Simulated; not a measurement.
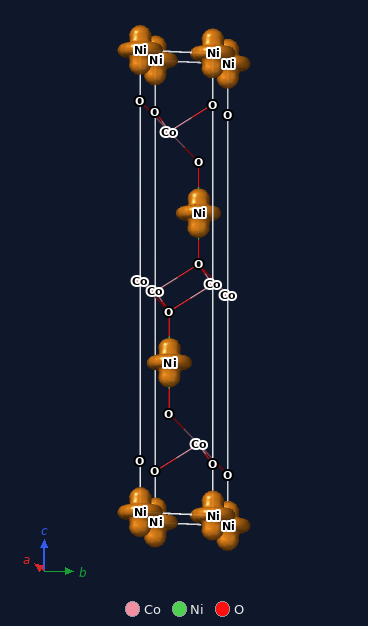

The picture shows: CoNiO2. Isosurfaces of the spin density (up minus down) at +0.1 (orange) and −0.1 e/Å³ (purple), seen at an oblique angle. Sticks mark near contacts.

Space group R-3m; Hubbard U of 3.32 eV on Co d and 6.2 eV on Ni d only; spin-polarised.

Theory: DFT PBE+U, scalar-relativistic, plane waves, PAW.

The density is the valence pseudo-density of a PAW calculation; it isn't the true density close to the nuclei.

```xyz
12
Lattice="2.8635 0.0000 0.0000 -1.4317 2.4798 0.0000 0.0000 0.0000 17.4616" Properties=species:S:1:pos:R:3 pbc="T T T"
Co    0.0000    1.6532    2.9103
Co    0.0000    0.0000    8.7308
Co    1.4317    0.8266   14.5513
Ni    0.0000    0.0000    0.0000
Ni    1.4317    0.8266    5.8205
Ni    0.0000    1.6532   11.6411
O     0.0000    0.0000    1.9309
O     1.4317    0.8266    7.7514
O     0.0000    1.6532   13.5720
O     1.4317    0.8266    3.8896
O     0.0000    1.6532    9.7102
O     0.0000    0.0000   15.5307
```

Q: Where is the spin, and how is it ordered?

A: The largest spin moments sit on Ni: +0.8 μB (×3) in one cell of 12 atoms: parallel main moments, as the calculation's own cell holds one site of this kind. The cell of the calculation (4 atoms) carries 1.0 μB of net spin moment. Only one sign reaches the isovalue.

Cost: a run of the PBE+U cell relaxation behind this (4 atoms in its input) took 3 min of wall time on 2 threads of Arm Neoverse V2, with a peak memory of 1.8 GiB. The command was `dft run input.yaml --threads 2 --pin off --max-ram 5120MiB --backend cpu --events-out ev --progress --plain --runs-dir out`. The host was shared with other jobs. The program was a development build.
